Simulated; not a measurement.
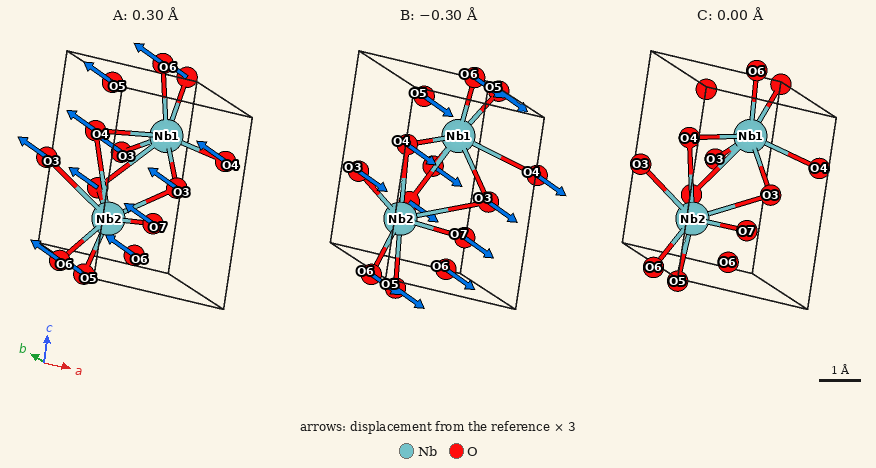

Solid Nb₂O₅ (C2): the whole O sublattice is shifted rigidly, towards the nearest copy of atom 4 (O) at 2.476 Å, all else fixed. A ball-and-stick model of the cell of the calculation, seen slightly off an axis. Blue arrows: displacements from the reference.

All numbers below come from an electronic-structure code, DFT PBEsol, scalar-relativistic, plane waves, PAW. Set-up: plane-wave cutoff 420 eV; k-point mesh 8 × 8 × 6; occupations gaussian; smearing width 0.05 eV; no spin polarisation. Energies (free energies at the smearing named) are counted from the relaxed crystal.

Question: Order these geometries by energy, lowest first.

Answer: Lowest first: C (the displacement 0.00 Å, 0 meV/cell), B (the displacement −0.30 Å, 1465 meV/cell), A (the displacement 0.30 Å, 1968 meV/cell). Over the whole scan: of the computed points the lowest is at the displacement 0.00 Å, 0 meV/cell. The curvature at zero is about 38 eV/Å² per cell. The well is lopsided: at ±0.300 Å the energy is 1.3 times higher on the positive side. At the highest point the shortest interatomic distance is 1.63 Å, against 1.88 Å in the reference. The distortion takes the space group from C2 to P1.

Time and hardware: 6 of the runs behind this (PBEsol single point; inputs of 7 atoms) took 21 to 42 s of wall time each (median 35 s), on 2 threads of Intel Xeon Platinum 8259CL (Skylake/Cascade Lake). The hosts were shared with other jobs. The program was a development build.
